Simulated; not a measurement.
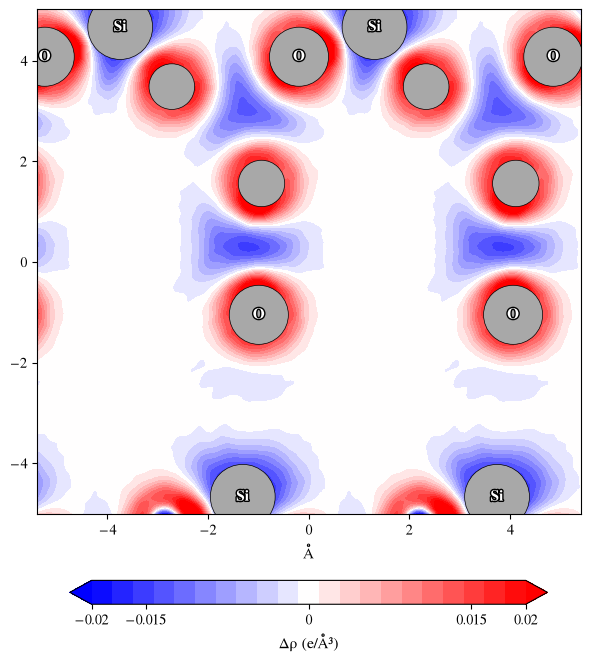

SiO2. Difference of the valence pseudo-densities of two functionals at the same geometry, on the (110) plane of the calculation cell: r2SCAN less PBE.

Both computed with an electronic-structure code (plane waves, PAW), on the same k-point mesh. Grey discs cover the atomic cores.

What does the difference map show?

Answer. Against PBE, r2SCAN gives more density around O (+0.012 e/Å³ on average at 0.7 Å from the nucleus) and a change of +0.011 e/Å³ at the midpoint of Si–O.

Timing: of two timed runs behind this, the shorter took 15 s of wall time and the longer 33 s, on one thread of Intel Xeon Platinum 8488C (Sapphire Rapids). Shared hosts; development build.
